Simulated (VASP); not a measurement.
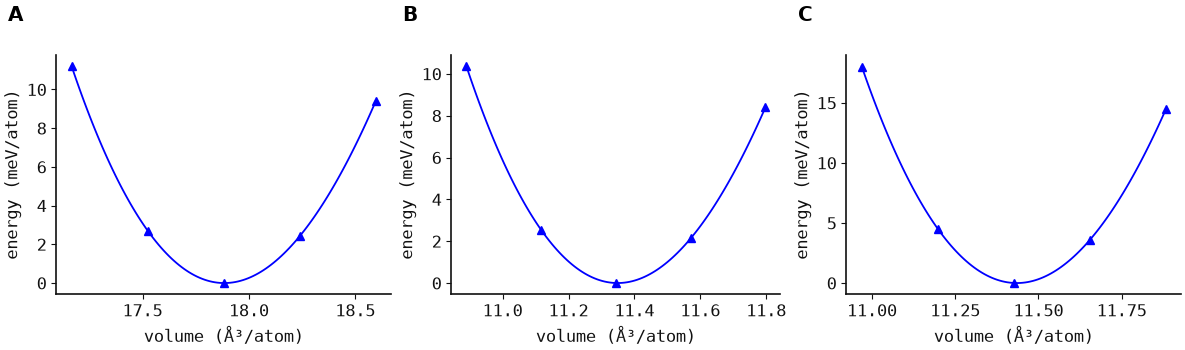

Each panel shows the energy against volume for one of these solids: Al₂Au, Fm-3m (No. 225); Cu, Fm-3m (No. 225); HfN, Fm-3m (No. 225).

Computed with VASP 6.6.1: plane-wave DFT, no spin polarisation; energies at scaled volumes of the given cell, shape and fractions fixed, counted from the fit's minimum, third-order Birch-Murnaghan fit. Level: PBE with D3(BJ).

Q: Match the panels to the solids.

A: A is Al₂Au (energy from 0.00 meV/atom to 11.20 meV/atom, V0 17.88 Å³/atom, B0 115 GPa); B is Cu (energy from 0.00 meV/atom to 10.35 meV/atom, V0 11.35 Å³/atom, B0 164 GPa); C is HfN (energy from 0.01 meV/atom to 18.01 meV/atom, V0 11.44 Å³/atom, B0 283 GPa).

For Al₂Au, limits of the calculation: spin-orbit coupling left out, heavy elements.

Time and hardware: 17 timed runs behind this (PBE+D3(BJ) equation of state) needed 3.8 to 45 s of wall time each (median 5.9 s), on one MPI rank of Intel Xeon 6975P-C (Granite Rapids) or Intel Xeon Platinum 8488C (Sapphire Rapids). Shared hosts.
